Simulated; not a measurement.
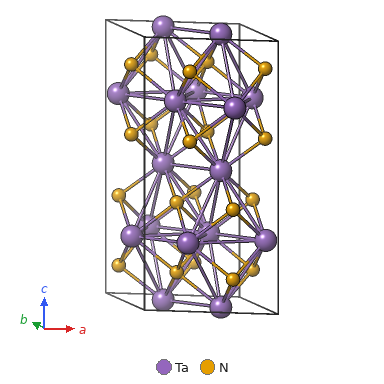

System: Ta₅N₆, space group P6_3/mcm (No. 193). The picture shows the conventional cell.

Starting cell:
```
CELL_PARAMETERS angstrom
5.16785 0.00000 0.00000
-2.58393 4.47549 0.00000
0.00000 0.00000 10.34198
ATOMIC_POSITIONS crystal
Ta 0.33333 0.66667 0.00000
Ta 0.66667 0.33333 0.50000
Ta 0.66667 0.33333 0.00000
Ta 0.33333 0.66667 0.50000
Ta 0.32474 0.00000 0.25000
Ta 0.32474 0.32474 0.75000
Ta 0.00000 0.32474 0.25000
Ta 0.67526 0.00000 0.75000
Ta 0.67526 0.67526 0.25000
Ta 0.00000 0.67526 0.75000
N 0.33865 0.00000 0.62205
N 0.33865 0.33865 0.12205
N 0.00000 0.33865 0.62205
N 0.66135 0.00000 0.12205
N 0.66135 0.66135 0.62205
N 0.00000 0.66135 0.12205
N 0.00000 0.66135 0.37795
N 0.66135 0.66135 0.87795
N 0.66135 0.00000 0.37795
N 0.00000 0.33865 0.87795
N 0.33865 0.33865 0.37795
N 0.33865 0.00000 0.87795
```

How it was computed, with an electronic-structure code: third-order Birch-Murnaghan fit to density functional energies at scaled volumes of the given relaxed cell, shape and atoms relaxed at each volume (as far as symmetry leaves them free); energies count from the fitted minimum; plane waves with PAW datasets, Γ-centred k mesh. Level: PBEsol, no spin polarisation.

| setting | value |
| --- | --- |
| wave cutoff | 420 eV |
| k mesh | 12×12×4 |
| occupations | Gaussian |
| smearing width | 0.1 eV |

Predict the energy above the minimum and pressure against volume. The volume takes the values 9.568, 9.894, 10.220, 10.546, 10.873, 11.199, 11.525, 11.960 Å³/atom.

A third-order Birch–Murnaghan fit gives V0 = 10.87 Å³/atom, B0 = 311 GPa and B′ = 4.2. The energy above the minimum is 189.7 meV/atom at volume 9.568 Å³/atom and 89.3 meV/atom at 11.960 Å³/atom; the lowest computed point is at volume 10.873 Å³/atom (0.0 meV/atom). The pressure falls from 51.99 GPa at volume 9.568 Å³/atom to −24.19 GPa at 11.960 Å³/atom, and changes sign near 10.87 Å³/atom. The solid is metallic at every point.

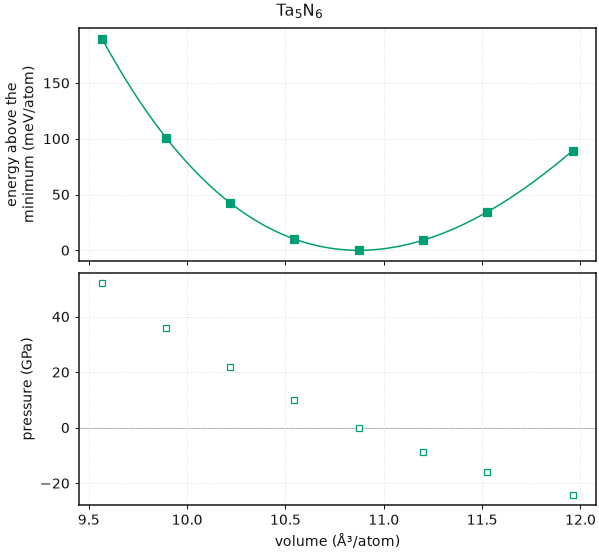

Wall time of the runs with 22 atoms in the input, where recorded: PBEsol fixed-volume relaxation (7 runs), 3.1 to 5.9 min each; PBEsol cell relaxation, 3.6 min. They ran on 4 threads of AMD EPYC (Zen 3). Launch command: `dft run input.yaml --threads 4 --pin off --max-ram 10240MiB --backend cpu --events-out ev --progress --plain --runs-dir out`. Each time covers all that its run computed. The hosts were shared, so the times are rough. The program was a development build.
